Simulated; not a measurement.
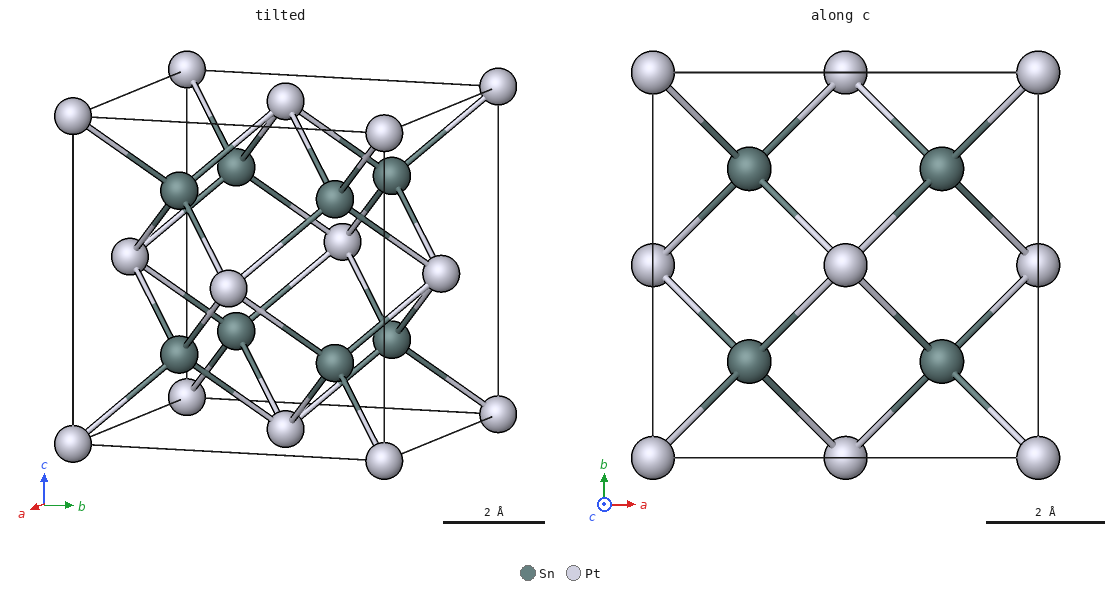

A ball-and-stick rendering, viewed slightly off an axis and along the c axis. The conventional unit cell is outlined; an atom on or near a face, edge or corner is repeated at each equivalent position.

Sn2Pt, space group Fm-3m (No. 225), a = 6.57 Å, b = 6.57 Å, c = 6.57 Å, α = 90.00°, β = 90.00°, γ = 90.00°.

Results below were computed with an electronic-structure code, DFT PBE, scalar-relativistic, plane waves, PAW; the settings were wavefunction cutoff 420 eV, k-points about 0.17 Å⁻¹ apart, Gaussian smearing of 0.1 eV, no spin polarisation.

Classify it as metallic or gapped, with the value.

Answer. No gap: in this calculation bands cross the Fermi level.

What is the pressure at this volume?

Answer. The computed pressure is -0.8 GPa (stretched: it would shrink).

The model was built from a structure as deposited in the Crystallography Open Database. The cell was then strained or its atoms displaced on purpose. It went into a calculation with the program.

Cost: the PBE single point behind this (3 atoms in its input) took 4.5 s of wall time on one thread (processor not recorded). The command was `dft run input.yaml --threads 1 --pin off --max-ram 1331MiB --backend cpu --events-out ev --progress --plain --runs-dir out`. The program was a development build.
